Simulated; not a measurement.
**Run report: InHO2, molecular dynamics (part 2 of 4)**

InHO2 (16 atoms in the cell); DFT PBE, scalar-relativistic, plane waves, PAW, no spin polarisation; cutoff 420 eV, 2×2×2 k-mesh, Fermi–Dirac smearing of 0.0388 eV. The structure derives from an entry of the Crystallography Open Database. Some settings of this run were made unusual or wrong on purpose.

Geometry of the input (Å; fractional positions):
```
-3.2809  4.5751  0.0000
-3.2809  -4.5751  0.0000
3.2809  0.0000  5.2775
In 0.8678  0.1322  0.0000
In 0.3678  0.6322  0.0000
In 0.6322  0.3678  0.5000
In 0.1322  0.8678  0.5000
H  0.1335  0.3465  0.4800
H  0.6335  0.8465  0.4800
H  0.8465  0.6335  0.9800
H  0.3465  0.1335  0.9800
O  0.1730  0.1910  0.3640
O  0.6730  0.6910  0.3640
O  0.6910  0.6730  0.8640
O  0.1910  0.1730  0.8640
O  0.0800  0.5580  0.6380
O  0.5800  0.0580  0.6380
O  0.5580  0.0800  0.1380
O  0.0580  0.5800  0.1380
```

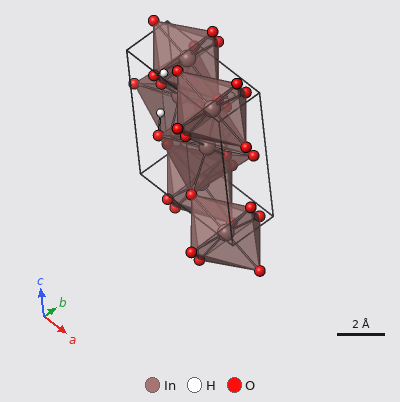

**Figure 1.** The geometry at step 7 of the log (polyhedral view of the cell of the calculation, seen slightly off an axis; polyhedra are completed across the faces of the cell).

**Output, continued**
```
--- Forces (eV/Å), atoms counted from 1 ---
  atom   1  In     0.00651855     0.21535460     0.09681028
  atom   2  In    -0.14550247    -0.33570601    -1.19632400
  atom   3  In     0.06316694    -0.74644698     1.00025096
  atom   4  In    -0.44443730     0.84868405     0.45422097
  atom   5  H     -0.25423749     0.64655550    -0.38166493
  atom   6  H      0.78796932     0.08254832    -0.05384245
  atom   7  H      1.00258208    -0.09165015    -0.11838760
  atom   8  H      0.02460913    -0.30823617    -0.73947439
  atom   9  O     -0.02085633    -1.65867726     0.31249696
  atom  10  O     -0.79619550    -0.45347425     0.74178894
  atom  11  O      0.51337574     0.65431055    -0.51902531
  atom  12  O     -0.73536050     0.64983540     1.16656053
  atom  13  O     -0.12106691     0.20317388    -0.14227597
  atom  14  O      0.19969788     0.77353883    -0.03425257
  atom  15  O      0.69108699    -0.39498403    -0.34635308
  atom  16  O     -0.77137223    -0.08486140    -0.24045000
  max |Σ_I F_I| component: 7.83e-5 eV/Å
--- Stress (GPa, compression-positive) ---
        7.561064       0.187027       0.528212
        0.187027       3.579593       0.438870
        0.528212       0.438869       5.737685
  P = ⅓ Tr σ = 5.6261 GPa (56.261 kbar)
--- MD trajectory: 30 steps, t = 0.0 → 60.0 fs ---
  final state: T = 164.1 K   F+E_penalty+E_count = -26995.69270484 eV   E_kin = 0.318118 eV
  conserved energy: peak-to-peak 2.019e-2 eV (1.262e-3 eV/atom) over 60.0 fs
```

**Trajectory as extended XYZ (Å, eV, eV/Å), 31 frames, from step=0 to step=30**
```
16
Lattice="-3.2809 4.5751 0.0000 -3.2809 -4.5751 0.0000 3.2809 0.0000 5.2775" Properties=species:S:1:pos:R:3:forces:R:3 step=0 time_fs=0.0 energy=-26996.33127 temperature=450.0 pressure_GPa=6.40
In   -3.2809    3.3656    0.0000    0.0000  -0.1807  -0.0075
In   -3.2809   -1.2096    0.0000    0.0000  -0.1807  -0.0075
In   -1.6404    1.2096    2.6387    0.0000   0.1807  -0.0075
In   -1.6404   -3.3656    2.6387    0.0000   0.1807  -0.0075
H     0.0000   -0.9745    2.5332    0.0000   0.4287  -0.1313
H    -3.2809   -0.9745    2.5332    0.0000   0.4287  -0.1313
H    -1.6404    0.9745    5.1719    0.0000  -0.4286  -0.1312
H     1.6404    0.9745    5.1719    0.0000  -0.4287  -0.1312
O     0.0000   -0.0824    1.9210    0.0000  -0.7604   0.3279
O    -3.2809   -0.0824    1.9210    0.0000  -0.7604   0.3279
O    -1.6404    0.0824    4.5597    0.0000   0.7603   0.3278
O     1.6404    0.0824    4.5597    0.0000   0.7603   0.3278
O     0.0000   -2.1869    3.3670    0.0000   0.2498  -0.1891
O     0.0000    2.3882    3.3670    0.0000   0.2498  -0.1891
O    -1.6404    2.1869    0.7283    0.0000  -0.2498  -0.1891
O    -1.6404   -2.3882    0.7283    0.0000  -0.2498  -0.1891
16
Lattice="-3.2809 4.5751 0.0000 -3.2809 -4.5751 0.0000 3.2809 0.0000 5.2775" Properties=species:S:1:pos:R:3:forces:R:3 step=1 time_fs=2.0 energy=-26996.27147 temperature=420.7 pressure_GPa=6.41
In   -3.2822    3.3642   -0.0015   -0.0537  -0.2301  -0.2179
In   -3.2861   -1.2036    0.0026    0.1942  -0.1595  -0.1350
In   -1.6429    1.2102    2.6409    0.0413   0.2125   0.1167
In   -1.6346   -3.3703    2.6389    0.0168   0.3330   0.0400
H     0.0219   -0.9579    2.4942   -0.1273  -0.0983   0.3681
H    -3.3499   -0.9853    2.5481    0.4617   0.4760  -0.1698
H    -1.7128    0.9522    5.1986    0.4311  -0.1239  -0.3243
H     1.6253    0.9854    5.2101    0.0920  -0.5755  -0.4789
O    -0.0035   -0.0969    1.9171    0.1256  -0.0042  -0.1688
O    -3.2779   -0.0781    1.9345   -0.3068  -0.9415   0.2185
O    -1.6256    0.1066    4.5445   -0.3781   0.2205   0.5989
O     1.6351    0.0733    4.5585   -0.0083   1.0851   0.6398
O     0.0004   -2.1956    3.3663    0.0454   0.2179  -0.0482
O     0.0142    2.3970    3.3592   -0.2501   0.2001  -0.2350
O    -1.6318    2.1794    0.7202   -0.1293  -0.3640  -0.1639
O    -1.6406   -2.3889    0.7244   -0.1544  -0.2480  -0.0401
16
Lattice="-3.2809 4.5751 0.0000 -3.2809 -4.5751 0.0000 3.2809 0.0000 5.2775" Properties=species:S:1:pos:R:3:forces:R:3 step=2 time_fs=4.0 energy=-26996.13703 temperature=356.7 pressure_GPa=6.76
In   -3.2836    3.3627   -0.0031   -0.0725  -0.3787  -0.3601
In   -3.2913   -1.1977    0.0052    0.3201  -0.2431  -0.2048
In   -1.6454    1.2109    2.6432    0.1596   0.3242   0.1274
In   -1.6288   -3.3748    2.6390   -0.0578   0.5252   0.0271
H     0.0389   -0.9451    2.4694   -0.1849  -0.7592   0.8545
H    -3.4012   -0.9779    2.5565    0.8081   0.3741  -0.1560
H    -1.7686    0.9251    5.2129    0.7241   0.2026  -0.4109
H     1.6137    0.9743    5.2299    0.1645  -0.5002  -0.6409
O    -0.0067   -0.1115    1.9127    0.1939   0.8322  -0.6534
O    -3.2757   -0.0761    1.9485   -0.5339  -0.9086   0.0113
O    -1.6117    0.1314    4.5307   -0.6198  -0.3492   0.7645
O     1.6297    0.0669    4.5588   -0.0074   1.0947   0.7145
O     0.0009   -2.2038    3.3655    0.0702   0.2374   0.0827
O     0.0278    2.4062    3.3508   -0.4516   0.0848  -0.1873
O    -1.6235    2.1710    0.7118   -0.2474  -0.3500  -0.0728
O    -1.6412   -2.3902    0.7204   -0.2653  -0.1861   0.1043
16
Lattice="-3.2809 4.5751 0.0000 -3.2809 -4.5751 0.0000 3.2809 0.0000 5.2775" Properties=species:S:1:pos:R:3:forces:R:3 step=3 time_fs=6.0 energy=-26996.06647 temperature=319.3 pressure_GPa=7.08
In   -3.2850    3.3611   -0.0048   -0.0158  -0.5542  -0.3740
In   -3.2964   -1.1919    0.0078    0.3463  -0.3920  -0.1728
In   -1.6478    1.2117    2.6454    0.4128   0.4413  -0.0279
In   -1.6230   -3.3792    2.6392   -0.2854   0.6633  -0.0718
H     0.0488   -0.9614    2.4772   -0.2537  -0.5238   0.6453
H    -3.4216   -0.9561    2.5589    0.9164   0.0891  -0.0485
H    -1.7967    0.9057    5.2115    0.8101   0.5383  -0.2916
H     1.6084    0.9440    5.2252    0.1889  -0.3135  -0.5987
O    -0.0094   -0.1241    1.9068    0.2769   0.6723  -0.4081
O    -3.2748   -0.0763    1.9626   -0.6009  -0.6134  -0.3053
O    -1.5992    0.1554    4.5187   -0.6860  -0.9300   0.7492
O     1.6244    0.0631    4.5608    0.0073   0.8751   0.5621
O     0.0016   -2.2114    3.3649    0.0828   0.3850   0.1471
O     0.0403    2.4157    3.3419   -0.5535  -0.0722  -0.0576
O    -1.6158    2.1618    0.7031   -0.3305  -0.1823   0.0491
O    -1.6425   -2.3919    0.7167   -0.3155  -0.0828   0.2034
16
Lattice="-3.2809 4.5751 0.0000 -3.2809 -4.5751 0.0000 3.2809 0.0000 5.2775" Properties=species:S:1:pos:R:3:forces:R:3 step=4 time_fs=8.0 energy=-26996.03914 temperature=302.6 pressure_GPa=7.50
In   -3.2864    3.3594   -0.0066    0.1290  -0.6862  -0.2829
In   -3.3013   -1.1863    0.0102    0.2730  -0.5516  -0.0648
In   -1.6501    1.2127    2.6477    0.7404   0.5282  -0.3193
In   -1.6172   -3.3834    2.6393   -0.6022   0.7045  -0.2230
H     0.0490   -0.9977    2.5098   -0.3220   0.1510   0.0413
H    -3.4069   -0.9309    2.5594    0.7804  -0.4077   0.2017
H    -1.7938    0.9070    5.1989    0.7264   0.8013  -0.0331
H     1.6103    0.9017    5.1975    0.1595   0.1894  -0.1755
O    -0.0115   -0.1351    1.8998    0.3633  -0.0047   0.2590
O    -3.2753   -0.0780    1.9759   -0.4951  -0.0510  -0.7468
O    -1.5885    0.1771    4.5085   -0.6236  -1.4231   0.6268
O     1.6190    0.0614    4.5642    0.0404   0.2454   0.0400
O     0.0025   -2.2181    3.3647    0.0807   0.6293   0.1580
O     0.0515    2.4249    3.3329   -0.5601  -0.2326   0.1056
O    -1.6089    2.1521    0.6946   -0.3754   0.0930   0.1694
O    -1.6445   -2.3938    0.7134   -0.3145   0.0146   0.2435
16
Lattice="-3.2809 4.5751 0.0000 -3.2809 -4.5751 0.0000 3.2809 0.0000 5.2775" Properties=species:S:1:pos:R:3:forces:R:3 step=5 time_fs=10.0 energy=-26995.99025 temperature=281.7 pressure_GPa=7.93
In   -3.2878    3.3574   -0.0086    0.3158  -0.6971  -0.1647
In   -3.3062   -1.1808    0.0127    0.1551  -0.6361   0.0428
In   -1.6521    1.2138    2.6499    0.9975   0.5655  -0.6442
In   -1.6117   -3.3873    2.6394   -0.8573   0.6293  -0.3447
H     0.0369   -1.0283    2.5439   -0.2895   0.4660  -0.3597
H    -3.3623   -0.9214    2.5677    0.5471  -0.7792   0.3835
H    -1.7630    0.9390    5.1850    0.5991   0.7681   0.0901
H     1.6184    0.8666    5.1632    0.1148   1.0674   0.5957
O    -0.0127   -0.1460    1.8936    0.3677  -0.3243   0.7119
O    -3.2770   -0.0798    1.9875   -0.3266   0.3788  -1.0810
O    -1.5792    0.1954    4.4999   -0.5579  -1.5836   0.6756
O     1.6137    0.0603    4.5676    0.0788  -0.7670  -0.7828
O     0.0036   -2.2233    3.3648    0.0466   0.8599   0.1673
O     0.0614    2.4337    3.3242   -0.5133  -0.3384   0.2356
O    -1.6030    2.1426    0.6865   -0.4029   0.3407   0.2494
O    -1.6472   -2.3957    0.7107   -0.2750   0.0500   0.2252
16
Lattice="-3.2809 4.5751 0.0000 -3.2809 -4.5751 0.0000 3.2809 0.0000 5.2775" Properties=species:S:1:pos:R:3:forces:R:3 step=6 time_fs=12.0 energy=-26996.02053 temperature=294.9 pressure_GPa=7.61
In   -3.2890    3.3551   -0.0106    0.4374  -0.5179  -0.0858
In   -3.3110   -1.1755    0.0152    0.0974  -0.5553   0.0756
In   -1.6538    1.2151    2.6518    1.0713   0.5263  -0.8851
In   -1.6065   -3.3911    2.6394   -0.9405   0.4214  -0.3589
H     0.0136   -1.0410    2.5643   -0.1563   0.5071  -0.5198
H    -3.2967   -0.9416    2.5907    0.2856  -0.5584   0.1752
H    -1.7094    1.0004    5.1746    0.4290   0.3840   0.0196
H     1.6308    0.8724    5.1516    0.0802   1.0693   0.6972
O    -0.0130   -0.1578    1.8890    0.2957  -0.3045   0.8841
O    -3.2795   -0.0807    1.9964   -0.1458   0.1501  -0.9850
O    -1.5713    0.2099    4.4929   -0.5000  -1.3516   0.9609
O     1.6087    0.0573    4.5692    0.1267  -0.8193  -0.8673
O     0.0048   -2.2264    3.3653   -0.0225   0.9799   0.2000
O     0.0700    2.4416    3.3160   -0.4353  -0.3483   0.2872
O    -1.5979    2.1340    0.6790   -0.4356   0.4160   0.2501
O    -1.6506   -2.3974    0.7086   -0.1872   0.0011   0.1521
16
Lattice="-3.2809 4.5751 0.0000 -3.2809 -4.5751 0.0000 3.2809 0.0000 5.2775" Properties=species:S:1:pos:R:3:forces:R:3 step=7 time_fs=14.0 energy=-26996.06059 temperature=311.1 pressure_GPa=6.76
In   -3.2902    3.3527   -0.0126    0.4484  -0.1888  -0.0714
In   -3.3158   -1.1704    0.0176    0.1399  -0.3376   0.0091
In   -1.6552    1.2166    2.6534    0.9541   0.4339  -0.9959
In   -1.6016   -3.3946    2.6392   -0.8520   0.1394  -0.2582
H    -0.0156   -1.0343    2.5648    0.0215   0.4088  -0.4788
H    -3.2202   -0.9833    2.6204   -0.1047  -0.1462  -0.1355
H    -1.6392    1.0765    5.1649    0.1069  -0.0917   0.0116
H     1.6463    0.9192    5.1667    0.0022   0.1422   0.1248
O    -0.0126   -0.1703    1.8865    0.1888  -0.0591   0.8132
O    -3.2824   -0.0813    2.0030    0.1303  -0.3314  -0.7513
O    -1.5645    0.2211    4.4881   -0.3594  -1.0049   1.2111
O     1.6039    0.0524    4.5687    0.2406   0.1551  -0.2112
O     0.0059   -2.2271    3.3663   -0.1055   0.9487   0.2528
O     0.0775    2.4486    3.3085   -0.3091  -0.2922   0.2672
O    -1.5940    2.1264    0.6721   -0.4728   0.3108   0.1757
O    -1.6545   -2.3992    0.7068   -0.0290  -0.0868   0.0370
16
Lattice="-3.2809 4.5751 0.0000 -3.2809 -4.5751 0.0000 3.2809 0.0000 5.2775" Properties=species:S:1:pos:R:3:forces:R:3 step=8 time_fs=16.0 energy=-26995.96828 temperature=266.6 pressure_GPa=6.24
In   -3.2911    3.3502   -0.0146    0.4072   0.1627  -0.1026
In   -3.3206   -1.1654    0.0201    0.2279  -0.1067  -0.1174
In   -1.6562    1.2183    2.6548    0.7199   0.3418  -1.0078
In   -1.5969   -3.3982    2.6389   -0.6608  -0.1136  -0.1091
H    -0.0440   -1.0119    2.5470    0.1684   0.0794  -0.1694
H    -3.1476   -1.0306    2.6449   -0.5360   0.0442  -0.2406
H    -1.5649    1.1492    5.1556   -0.3345  -0.4609   0.1498
H     1.6619    0.9714    5.1866   -0.0872  -0.3804  -0.1566
O    -0.0117   -0.1829    1.8860    0.0978   0.4784   0.4447
O    -3.2849   -0.0826    2.0077    0.4173  -0.5796  -0.6929
O    -1.5586    0.2299    4.4863   -0.1578  -0.7596   1.2860
O     1.5997    0.0478    4.5677    0.3725   0.7533   0.1802
O     0.0068   -2.2256    3.3680   -0.1721   0.7875   0.3152
O     0.0844    2.4550    3.3017   -0.1449  -0.2493   0.2195
O    -1.5911    2.1195    0.6656   -0.5029   0.1500   0.0868
O    -1.6584   -2.4012    0.7052    0.1852  -0.1474  -0.0859
16
Lattice="-3.2809 4.5751 0.0000 -3.2809 -4.5751 0.0000 3.2809 0.0000 5.2775" Properties=species:S:1:pos:R:3:forces:R:3 step=9 time_fs=18.0 energy=-26995.80087 temperature=185.1 pressure_GPa=6.20
In   -3.2920    3.3478   -0.0167    0.3690   0.4492  -0.1360
In   -3.3252   -1.1604    0.0226    0.3131   0.0610  -0.2354
In   -1.6570    1.2200    2.6557    0.4731   0.2551  -0.9682
In   -1.5925   -3.4018    2.6386   -0.4576  -0.2955   0.0143
H    -0.0660   -0.9865    2.5226    0.2226  -0.5580   0.4209
H    -3.0955   -1.0762    2.6602   -0.8315   0.0803  -0.1857
H    -1.5034    1.2043    5.1521   -0.7410  -0.6708   0.3174
H     1.6742    1.0091    5.2006   -0.1494  -0.5046  -0.1810
O    -0.0106   -0.1945    1.8866    0.0728   1.3152  -0.2050
O    -3.2865   -0.0853    2.0108    0.5923  -0.5823  -0.7729
O    -1.5532    0.2369    4.4877    0.0077  -0.6549   1.2319
O     1.5964    0.0451    4.5671    0.4738   0.9090   0.2806
O     0.0072   -2.2221    3.3703   -0.2059   0.5869   0.3578
O     0.0908    2.4607    3.2954   -0.0076  -0.2790   0.1877
O    -1.5895    2.1129    0.6593   -0.5221   0.0476   0.0437
O    -1.6619   -2.4035    0.7033    0.3908  -0.1591  -0.1702
16
Lattice="-3.2809 4.5751 0.0000 -3.2809 -4.5751 0.0000 3.2809 0.0000 5.2775" Properties=species:S:1:pos:R:3:forces:R:3 step=10 time_fs=20.0 energy=-26995.69499 temperature=134.2 pressure_GPa=6.24
In   -3.2927    3.3455   -0.0188    0.3509   0.6435  -0.1173
In   -3.3298   -1.1555    0.0250    0.3768   0.1575  -0.2744
In   -1.6576    1.2219    2.6564    0.3200   0.1255  -0.9267
In   -1.5882   -3.4055    2.6383   -0.3361  -0.4377   0.0569
H    -0.0795   -0.9824    2.5144    0.2441  -0.8331   0.6910
H    -3.0752   -1.1188    2.6685   -0.8956   0.1105  -0.0992
H    -1.4702    1.2337    5.1607   -0.9700  -0.7178   0.3950
H     1.6808    1.0275    5.2076   -0.1763  -0.5053  -0.1501
O    -0.0093   -0.2028    1.8867    0.0672   1.7044  -0.4987
O    -3.2866   -0.0895    2.0120    0.6211  -0.4326  -0.8826
O    -1.5476    0.2423    4.4919    0.0664  -0.6596   1.1157
O     1.5942    0.0445    4.5672    0.5320   0.8811   0.2614
O     0.0072   -2.2173    3.3736   -0.2167   0.4656   0.3387
O     0.0973    2.4658    3.2895    0.0334  -0.4081   0.2117
O    -1.5891    2.1065    0.6531   -0.5311   0.0378   0.0610
O    -1.6645   -2.4062    0.7010    0.5139  -0.1318  -0.1823
16
Lattice="-3.2809 4.5751 0.0000 -3.2809 -4.5751 0.0000 3.2809 0.0000 5.2775" Properties=species:S:1:pos:R:3:forces:R:3 step=11 time_fs=22.0 energy=-26995.73372 temperature=150.6 pressure_GPa=6.10
In   -3.2933    3.3435   -0.0210    0.3535   0.7352  -0.0271
In   -3.3343   -1.1504    0.0273    0.4132   0.1899  -0.2097
In   -1.6581    1.2238    2.6567    0.3025  -0.0677  -0.9067
In   -1.5841   -3.4093    2.6381   -0.3328  -0.5573   0.0056
H    -0.0837   -1.0103    2.5326    0.3254  -0.2668   0.2328
H    -3.0892   -1.1573    2.6729   -0.7291   0.2237  -0.0783
H    -1.4740    1.2357    5.1845   -0.9511  -0.6146   0.3303
H     1.6806    1.0266    5.2088   -0.1679  -0.4819  -0.1357
O    -0.0079   -0.2070    1.8856    0.0000   1.1460  -0.0133
O    -3.2852   -0.0947    2.0111    0.5307  -0.2005  -0.9571
O    -1.5419    0.2461    4.4989   -0.0040  -0.7387   0.9736
O     1.5933    0.0461    4.5679    0.5461   0.7829   0.1943
O     0.0067   -2.2113    3.3777   -0.2149   0.4656   0.2439
O     0.1038    2.4700    3.2841   -0.0505  -0.6501   0.3257
O    -1.5900    2.1002    0.6471   -0.5318   0.1104   0.1312
O    -1.6658   -2.4093    0.6983    0.5106  -0.0763  -0.1092
16
Lattice="-3.2809 4.5751 0.0000 -3.2809 -4.5751 0.0000 3.2809 0.0000 5.2775" Properties=species:S:1:pos:R:3:forces:R:3 step=12 time_fs=24.0 energy=-26995.82144 temperature=194.6 pressure_GPa=6.06
In   -3.2937    3.3416   -0.0232    0.3803   0.7058   0.0906
In   -3.3386   -1.1453    0.0295    0.4183   0.1455  -0.0885
In   -1.6585    1.2256    2.6568    0.3682  -0.2668  -0.8841
In   -1.5800   -3.4133    2.6378   -0.3973  -0.6009  -0.1003
H    -0.0753   -1.0484    2.5598    0.3491   0.2560  -0.2078
H    -3.1311   -1.1872    2.6743   -0.4151   0.4111  -0.1440
H    -1.5144    1.2141    5.2210   -0.6942  -0.3933   0.1337
H     1.6740    1.0072    5.2049   -0.1262  -0.4230  -0.1365
O    -0.0064   -0.2085    1.8845   -0.0302   0.5692   0.4842
O    -3.2825   -0.1004    2.0079    0.3743   0.0367  -0.9646
O    -1.5363    0.2482    4.5083   -0.1907  -0.8611   0.8257
O     1.5938    0.0496    4.5691    0.5231   0.6146   0.0904
O     0.0056   -2.2041    3.3823   -0.1852   0.5130   0.1071
O     0.1103    2.4725    3.2795   -0.2290  -0.9488   0.5048
O    -1.5922    2.0941    0.6414   -0.5261   0.2481   0.2530
O    -1.6659   -2.4125    0.6953    0.3806  -0.0059   0.0363
16
Lattice="-3.2809 4.5751 0.0000 -3.2809 -4.5751 0.0000 3.2809 0.0000 5.2775" Properties=species:S:1:pos:R:3:forces:R:3 step=13 time_fs=26.0 energy=-26995.88719 temperature=227.9 pressure_GPa=6.15
In   -3.2941    3.3400   -0.0253    0.4344   0.5554   0.1815
In   -3.3428   -1.1401    0.0317    0.3952   0.0084   0.0258
In   -1.6588    1.2274    2.6565    0.4595  -0.4002  -0.8279
In   -1.5761   -3.4176    2.6375   -0.4767  -0.5121  -0.2104
H    -0.0536   -1.0768    2.5790    0.2473   0.4454  -0.3630
H    -3.1891   -1.2014    2.6703   -0.0585   0.5084  -0.1871
H    -1.5814    1.1775    5.2626   -0.2753  -0.1120  -0.1337
H     1.6625    0.9716    5.1958   -0.0557  -0.2391  -0.0874
O    -0.0050   -0.2086    1.8845    0.0208   0.3307   0.6828
O    -3.2790   -0.1060    2.0023    0.2002   0.2009  -0.8874
O    -1.5310    0.2482    4.5196   -0.4577  -0.9738   0.6893
O     1.5955    0.0545    4.5705    0.4692   0.2908  -0.0963
O     0.0041   -2.1957    3.3873   -0.1087   0.5046  -0.0235
O     0.1162    2.4728    3.2761   -0.4420  -1.0950   0.6085
O    -1.5957    2.0886    0.6362   -0.5122   0.4350   0.4230
O    -1.6651   -2.4157    0.6923    0.1601   0.0526   0.2058
```

Time and hardware: the PBE dynamics run behind this (16 atoms in its input) took 59 s of wall time on 4 threads (processor not recorded). Launch command: `dft run input.yaml --threads 4 --pin off --max-ram 5120MiB --backend cpu --events-out ev --progress --plain --runs-dir out`. The program was a development build.
